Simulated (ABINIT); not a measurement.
CeO₂: phonon calculation (part 3 of 3)

The same run, continued: CeO₂ (Fm-3m, 3 atoms in the cell); Kohn-Sham DFT of a periodic cell, LDA, JTH PAW LDA v2.0, spin-polarised (ABINIT 10.8.3); cutoff 517.02 eV, 4×4×4 k-mesh, fermi-dirac of 0.05 eV, collinear spins. The structure derives from an entry of the Crystallography Open Database.

Geometry of the input (Å; fractional positions):
```
0.0000  2.7037  2.7037
2.7037  0.0000  2.7037
2.7037  2.7037  0.0000
Ce 0.0000  0.0000  0.0000
O  0.7500  0.7500  0.7500
O  0.2500  0.2500  0.2500
```

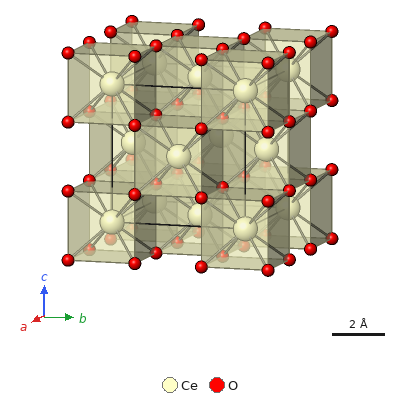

**Figure 1.** The structure (polyhedral view of the cell 4 times as large as that of the calculation, set on its symmetry axes, seen slightly off an axis; polyhedra are completed across the faces of the cell). An atom can appear more than once, as a periodic image.

Output, continued
```
 Eigenvalues (hartree) for nkpt=  10  k points, SPIN DOWN:
 kpt#   1, nband= 24, wtk=  0.09375, kpt= -0.1250 -0.2500  0.0000 (reduced coord)
  -0.93580   -0.39001   -0.32456   -0.28996   -0.27903   -0.22900    0.12515    0.12613
   0.14852    0.18607    0.23198    0.23251    0.32734    0.33101    0.33181    0.34186
   0.34445    0.34767    0.35036    0.48809    0.49278    0.54874    0.66153    0.67824
      occupation numbers for kpt#   1
   1.00000    1.00000    1.00000    1.00000    1.00000    1.00000    1.00000    1.00000
   1.00000    1.00000    1.00000    1.00000    0.00000    0.00000    0.00000    0.00000
   0.00000    0.00000    0.00000    0.00000    0.00000    0.00000    0.00000    0.00000
 prteigrs : prtvol=0 or 1, do not print more k-points.

--- !EnergyTerms
iteration_state     : {dtset: 1, }
comment             : Components of total free energy in Hartree
kinetic             :  2.52566293965889E+01
hartree             :  1.24360389936690E+01
xc                  : -1.21782536551267E+01
Ewald energy        : -6.35989592037879E+01
psp_core            :  3.27382264280535E+00
local_psp           : -4.74286538207426E+01
PAW spherical_terms :  1.02242382071568E+01
internal            : -7.20151374394372E+01
'-kT*entropy'       : -5.73450192762158E-11
total_energy        : -7.20151374394945E+01
total_energy_eV     : -1.95963172042349E+03
...

--- !EnergyTermsDC
iteration_state     : {dtset: 1, }
comment             : '"Double-counting" decomposition of free energy'
band_energy         : -2.67954382809920E+00
Ewald energy        : -6.35989592037879E+01
psp_core            :  3.27382264280535E+00
xc_dc               : -9.36896961070300E+00
PAW spherical_terms :  3.58513094728226E-01
internal            : -7.20151369050565E+01
'-kT*entropy'       : -5.73450192762158E-11
total_energy_dc     : -7.20151369051138E+01
total_energy_dc_eV  : -1.95963170588225E+03
...

--- !EnergyTermsWithPAWCore
iteration_state     : {dtset: 1, }
comment             : 'Components of total free energy, including PAW core contributions'
Total energy        : -9.00399018444935E+03
Total energy DC     : -9.00399018391497E+03
Total energy (eV)   : -2.45011054664073E+05
Total energy DC (eV): -2.45011054649532E+05
...

 Cartesian components of stress tensor (hartree/bohr^3)
  sigma(1 1)=  8.48552253E-05  sigma(3 2)=  0.00000000E+00
  sigma(2 2)=  8.48552253E-05  sigma(3 1)=  0.00000000E+00
  sigma(3 3)=  8.48552253E-05  sigma(2 1)=  0.00000000E+00

-Cartesian components of stress tensor (GPa)         [Pressure= -2.4965E+00 GPa]
- sigma(1 1)=  2.49652692E+00  sigma(3 2)=  0.00000000E+00
- sigma(2 2)=  2.49652692E+00  sigma(3 1)=  0.00000000E+00
- sigma(3 3)=  2.49652692E+00  sigma(2 1)=  0.00000000E+00

================================================================================
== DATASET  2 ==================================================================

--- !DatasetInfo
iteration_state: {dtset: 2, }
dimensions: {natom: 3, nkpt: 128, mband: 24, nsppol: 2, nspinor: 1, nspden: 2, mpw: 1064, }
cutoff_energies: {ecut:  19.0, pawecutdg:  38.0, }
electrons: {nelect:   2.40000000E+01, charge:   0.00000000E+00, occopt:   3.00000000E+00, tsmear:   1.83746611E-03, }
meta: {optdriver: 1, rfphon: 1, }
...

 mkfilename : getwfk/=0, take file _WFK from output of DATASET   1.

 Exchange-correlation functional for the present dataset will be:
  LDA: Perdew-Wang 92 LSD fit to Ceperley-Alder data - ixc=7
  J.P.Perdew and Y.Wang, PRB 45, 13244 (1992)

 Real(R)+Recip(G) space primitive vectors, cartesian coordinates (Bohr,Bohr^-1):
 R(1)=  0.0000000  5.1091580  5.1091580  G(1)= -0.0978635  0.0978635  0.0978635
 R(2)=  5.1091580  0.0000000  5.1091580  G(2)=  0.0978635 -0.0978635  0.0978635
 R(3)=  5.1091580  5.1091580  0.0000000  G(3)=  0.0978635  0.0978635 -0.0978635
 Unit cell volume ucvol=  2.6673377E+02 bohr^3
 Angles (23,13,12)=  6.00000000E+01  6.00000000E+01  6.00000000E+01 degrees
 setup1 : take into account q-point for computing boxcut.

 Coarse grid specifications (used for wave-functions):

 getcut: wavevector=  0.0000  0.0000  0.0000  ngfft=  30  30  30
         ecut(hartree)=     19.000   => boxcut(ratio)=   2.11835

 Fine grid specifications (used for densities):

 getcut: wavevector=  0.0000  0.0000  0.0000  ngfft=  45  45  45
         ecut(hartree)=     38.000   => boxcut(ratio)=   2.19448
--------------------------------------------------------------------------------

 ==>  initialize data related to q vector <==

 The list of irreducible perturbations for this q vector is:
    1)    idir= 1    ipert=   1
    2)    idir= 1    ipert=   2

================================================================================

 The perturbation idir=   2  ipert=   1 is
 symmetric of a previously calculated perturbation.
 So, its SCF calculation is not needed.

 The perturbation idir=   3  ipert=   1 is
 symmetric of a previously calculated perturbation.
 So, its SCF calculation is not needed.

 The perturbation idir=   2  ipert=   2 is
 symmetric of a previously calculated perturbation.
 So, its SCF calculation is not needed.

 The perturbation idir=   3  ipert=   2 is
 symmetric of a previously calculated perturbation.
 So, its SCF calculation is not needed.

 The perturbation idir=   1  ipert=   3 is
 symmetric of a previously calculated perturbation.
 So, its SCF calculation is not needed.

 The perturbation idir=   2  ipert=   3 is
 symmetric of a previously calculated perturbation.
 So, its SCF calculation is not needed.

 The perturbation idir=   3  ipert=   3 is
 symmetric of a previously calculated perturbation.
 So, its SCF calculation is not needed.

--------------------------------------------------------------------------------
 Perturbation wavevector (in red.coord.)   0.000000  0.000000  0.000000
 Perturbation : displacement of atom   1   along direction   1
 Found     4 symmetries that leave the perturbation invariant.
 symkpt : the number of k-points, thanks to the symmetries,
 is reduced to    40 .

--------------------------------------------------------------------------------

--------------------------------------------------------------------------------

 dfpt_looppert : total number of electrons, from k and k+q
  fully or partially occupied states are    2.400000E+01 and    2.400000E+01.
 Initialisation of the first-order wave-functions :
  ireadwf=   0

--- !BeginCycle
iteration_state: {dtset: 2, }
solver: {iscf: 7, nstep: 80, nline: 4, wfoptalg: 10, }
tolerances: {tolvrs: 1.00E-08, }
...

     iter   2DEtotal(Ha)        deltaE(Ha) residm    vres2    difmagsph maxmagsph
-ETOT  1   474.78971733255     -2.546E+02 3.766E+01 5.043E+06 3.946E-05 3.946E-05
 ETOT  2   16.937039622984     -4.579E+02 6.368E+00 1.611E+05 6.814E-05 3.193E-05
 ETOT  3   4.6366112393687     -1.230E+01 1.607E+00 5.672E+03 1.753E-05 1.894E-05
 ETOT  4   4.3610987693535     -2.755E-01 9.207E-02 1.382E+02 1.343E-05 2.459E-05
 ETOT  5   4.3574350749462     -3.664E-03 2.506E-02 2.486E+01 2.236E-06 2.683E-05
 ETOT  6   4.3558103320362     -1.625E-03 3.450E-03 1.461E+01 8.404E-07 2.610E-05
 ETOT  7   4.3532581372197     -2.552E-03 1.818E-03 4.451E-01 8.043E-07 2.690E-05
 ETOT  8   4.3531956372725     -6.250E-05 4.138E-04 1.374E-01 1.299E-06 2.560E-05
 ETOT  9   4.3531678357164     -2.780E-05 2.078E-04 1.595E-03 2.390E-07 2.584E-05
 ETOT 10   4.3531675228863     -3.128E-07 4.860E-05 3.726E-05 1.260E-07 2.572E-05
 ETOT 11   4.3531675190032     -3.883E-09 2.386E-05 2.602E-06 7.550E-08 2.569E-05
 ETOT 12   4.3531675201237      1.120E-09 5.603E-06 4.318E-06 4.811E-08 2.566E-05
 ETOT 13   4.3531675193583     -7.655E-10 2.751E-06 8.883E-08 1.985E-08 2.566E-05
 ETOT 14   4.3531675193179     -4.036E-11 6.473E-07 6.180E-09 8.418E-09 2.566E-05

 At SCF step   14       vres2   =  6.18E-09 < tolvrs=  1.00E-08 =>converged.
 Integrated electronic and magnetization densities in atomic spheres:
 ------------------------------------------------------------------------------------------------------------
 Radius=ratsph(iatom), smearing ratsm=  0.0000. Diff(up-dn)=approximate z local magnetic moment.
    Atom    Radius    up_density   dn_density  Total(up+dn)  Diff(up-dn)
    1 Ce   2.50512     0.000013    -0.000013     -0.000001     0.000026
    2  O   1.41465    -0.000010     0.000009     -0.000001    -0.000020
    3  O   1.41465    -0.000010     0.000009     -0.000001    -0.000020
 ------------------------------------------------------------------------------------------------------------
  Sum:                -0.000008     0.000006     -0.000002    -0.000014
 Total magnetization (from the atomic spheres):               -0.000014
 Total magnetization (exact up - dn):                         -0.000000

================================================================================

 ----iterations are completed or convergence reached----

 Mean square residual over all n,k,spin=   12.579E-10; max=  64.733E-08

 2DEtotal=    0.4353167519E+01 Ha. Also 2DEtotal=    0.118455722762E+03 eV
    (2DErelax=   -7.2501646337E+02 Ha. 2DEnonrelax=    7.2936963089E+02 Ha)
    (  non-var. 2DEtotal :    4.3536663428E+00 Ha)

--------------------------------------------------------------------------------
 Perturbation wavevector (in red.coord.)   0.000000  0.000000  0.000000
 Perturbation : displacement of atom   2   along direction   1
 Found     2 symmetries that leave the perturbation invariant.
 symkpt : the number of k-points, thanks to the symmetries,
 is reduced to    72 .

--------------------------------------------------------------------------------

--------------------------------------------------------------------------------

 dfpt_looppert : total number of electrons, from k and k+q
  fully or partially occupied states are    2.400000E+01 and    2.400000E+01.
 Initialisation of the first-order wave-functions :
  ireadwf=   0

--- !BeginCycle
iteration_state: {dtset: 2, }
solver: {iscf: 7, nstep: 80, nline: 4, wfoptalg: 10, }
tolerances: {tolvrs: 1.00E-08, }
...

     iter   2DEtotal(Ha)        deltaE(Ha) residm    vres2    difmagsph maxmagsph
-ETOT  1   386.18894486632     -6.074E+02 3.203E+01 3.876E+06 3.356E-03 3.356E-03
 ETOT  2   23.954331531624     -3.622E+02 6.447E+00 2.682E+05 3.247E-03 4.396E-04
 ETOT  3   4.6926070225321     -1.926E+01 1.626E+00 6.845E+03 3.127E-04 2.479E-04
 ETOT  4   4.2727187875684     -4.199E-01 6.076E-01 8.229E+01 1.160E-04 1.319E-04
 ETOT  5   4.2711783310441     -1.540E-03 2.871E-02 1.687E+01 1.137E-04 5.431E-05
 ETOT  6   4.2725047160381      1.326E-03 5.122E-02 2.210E+01 2.256E-05 4.138E-05
 ETOT  7   4.2687306886932     -3.774E-03 1.726E-03 2.893E+00 2.190E-05 3.573E-05
 ETOT  8   4.2682345855707     -4.961E-04 4.451E-03 1.984E-01 1.267E-05 4.840E-05
 ETOT  9   4.2682044774073     -3.011E-05 1.310E-04 1.460E-02 1.851E-05 6.382E-05
 ETOT 10   4.2682025325099     -1.945E-06 4.293E-04 2.536E-03 9.906E-06 7.121E-05
 ETOT 11   4.2682021417366     -3.908E-07 1.042E-05 1.300E-04 4.030E-06 7.400E-05
 ETOT 12   4.2682021158228     -2.591E-08 4.275E-05 1.771E-06 3.319E-06 7.625E-05
 ETOT 13   4.2682021156267     -1.961E-10 9.978E-07 7.906E-07 1.934E-06 7.755E-05
 ETOT 14   4.2682021155428     -8.390E-11 4.365E-06 3.458E-07 1.289E-06 7.840E-05
 ETOT 15   4.2682021154875     -5.525E-11 1.025E-07 6.612E-10 1.406E-07 7.848E-05

 At SCF step   15       vres2   =  6.61E-10 < tolvrs=  1.00E-08 =>converged.
 Integrated electronic and magnetization densities in atomic spheres:
 ------------------------------------------------------------------------------------------------------------
 Radius=ratsph(iatom), smearing ratsm=  0.0000. Diff(up-dn)=approximate z local magnetic moment.
    Atom    Radius    up_density   dn_density  Total(up+dn)  Diff(up-dn)
    1 Ce   2.50512     0.000017    -0.000017      0.000000     0.000035
    2  O   1.41465    -0.000038     0.000040      0.000002    -0.000078
    3  O   1.41465     0.000005    -0.000006     -0.000001     0.000012
 ------------------------------------------------------------------------------------------------------------
  Sum:                -0.000015     0.000017      0.000002    -0.000032
 Total magnetization (from the atomic spheres):               -0.000032
 Total magnetization (exact up - dn):                         -0.000000

================================================================================

 ----iterations are completed or convergence reached----

 Mean square residual over all n,k,spin=   48.817E-11; max=  10.251E-08

 2DEtotal=    0.4268202115E+01 Ha. Also 2DEtotal=    0.116143696340E+03 eV
    (2DErelax=   -9.8934480069E+02 Ha. 2DEnonrelax=    9.9361300281E+02 Ha)
    (  non-var. 2DEtotal :    4.2675832717E+00 Ha)

================================================================================

 ---- first-order wavefunction calculations are completed ----

 ==> Compute Derivative Database <==

  Dynamical matrix, in cartesian coordinates,
   if specified in the inputs, asr has been imposed
     j1       j2             matrix element
  dir pert dir pert     real part    imaginary part

   1    1   1    1         0.0834518984        -0.0000000000
   1    1   1    2        -0.0417259492         0.0000000000
   1    1   1    3        -0.0417259492        -0.0000000000

   2    1   2    1         0.0834518984        -0.0000000000
   2    1   2    2        -0.0417259492         0.0000000000
   2    1   2    3        -0.0417259492        -0.0000000000

   3    1   3    1         0.0834518984        -0.0000000000
   3    1   3    2        -0.0417259492         0.0000000000
   3    1   3    3        -0.0417259492        -0.0000000000

   1    2   1    1        -0.0417246206        -0.0000000000
   1    2   1    2         0.0787405267         0.0000000000
   1    2   1    3        -0.0370159060         0.0000000000

   2    2   2    1        -0.0417246206        -0.0000000000
   2    2   2    2         0.0787405267         0.0000000000
   2    2   2    3        -0.0370159060         0.0000000000

   3    2   3    1        -0.0417246206        -0.0000000000
   3    2   3    2         0.0787405267         0.0000000000
   3    2   3    3        -0.0370159060         0.0000000000

   1    3   1    1        -0.0417246206         0.0000000000
   1    3   1    2        -0.0370159060         0.0000000000
   1    3   1    3         0.0787405267        -0.0000000000

   2    3   2    1        -0.0417246206         0.0000000000
   2    3   2    2        -0.0370159060         0.0000000000
   2    3   2    3         0.0787405267        -0.0000000000

   3    3   3    1        -0.0417246206         0.0000000000
   3    3   3    2        -0.0370159060         0.0000000000
   3    3   3    3         0.0787405267        -0.0000000000

  Phonon wavevector (reduced coordinates) :  0.00000  0.00000  0.00000
 Phonon energies in Hartree :
   0.000000E+00  0.000000E+00  0.000000E+00  1.325657E-03  1.325657E-03
   1.325657E-03  1.992235E-03  1.992235E-03  1.992235E-03
 Phonon frequencies in cm-1    :
   0.000000E+00  0.000000E+00  0.000000E+00  2.909480E+02  2.909480E+02
   2.909480E+02  4.372451E+02  4.372451E+02  4.372451E+02

== END DATASET(S) ==============================================================
================================================================================

 -outvars: echo values of variables after computation  --------
            acell      1.8897261259E+00  1.8897261259E+00  1.8897261259E+00 Bohr
           etotal1    -7.2015136905E+01
           etotal2     4.2682021155E+00
            fcart1    -0.0000000000E+00 -0.0000000000E+00 -0.0000000000E+00
                      -0.0000000000E+00 -0.0000000000E+00 -0.0000000000E+00
                      -0.0000000000E+00 -0.0000000000E+00 -0.0000000000E+00
            fcart2     0.0000000000E+00  0.0000000000E+00  0.0000000000E+00
                       0.0000000000E+00  0.0000000000E+00  0.0000000000E+00
                       0.0000000000E+00  0.0000000000E+00  0.0000000000E+00
            rprim      0.0000000000E+00  2.7036500000E+00  2.7036500000E+00
                       2.7036500000E+00  0.0000000000E+00  2.7036500000E+00
                       2.7036500000E+00  2.7036500000E+00  0.0000000000E+00
           strten1     8.4855225339E-05  8.4855225339E-05  8.4855225339E-05
                       0.0000000000E+00  0.0000000000E+00  0.0000000000E+00
           strten2     0.0000000000E+00  0.0000000000E+00  0.0000000000E+00
                       0.0000000000E+00  0.0000000000E+00  0.0000000000E+00
           xangst      0.0000000000E+00  0.0000000000E+00  0.0000000000E+00
                       4.0554750000E+00  4.0554750000E+00  4.0554750000E+00
                       1.3518250000E+00  1.3518250000E+00  1.3518250000E+00
             xred      0.0000000000E+00  0.0000000000E+00  0.0000000000E+00
                       7.5000000000E-01  7.5000000000E-01  7.5000000000E-01
                       2.5000000000E-01  2.5000000000E-01  2.5000000000E-01
 Calculation completed.
```

Results in brief

| quantity | value |
| --- | --- |
| outcome | converged |
| space group (tolerance 0.01 Å) | Fm-3m (225) |
| electrons treated | 24 |
| free energy | −1959.6317 eV |
| Fermi energy | 7.694 eV |
| net moment of the cell | 0.00 μB |
| pressure | −2.50 GPa |
| largest force (length of the vector) | under 0.001 eV/Å |
| wall time | 94 s (CPU time 6.2 min) |
| peak memory | 1 GiB |

Points of doubt noted for this run: k mesh coarse for metal response. The k-point mesh may be coarse for a cell of this size, so the results may not be converged.
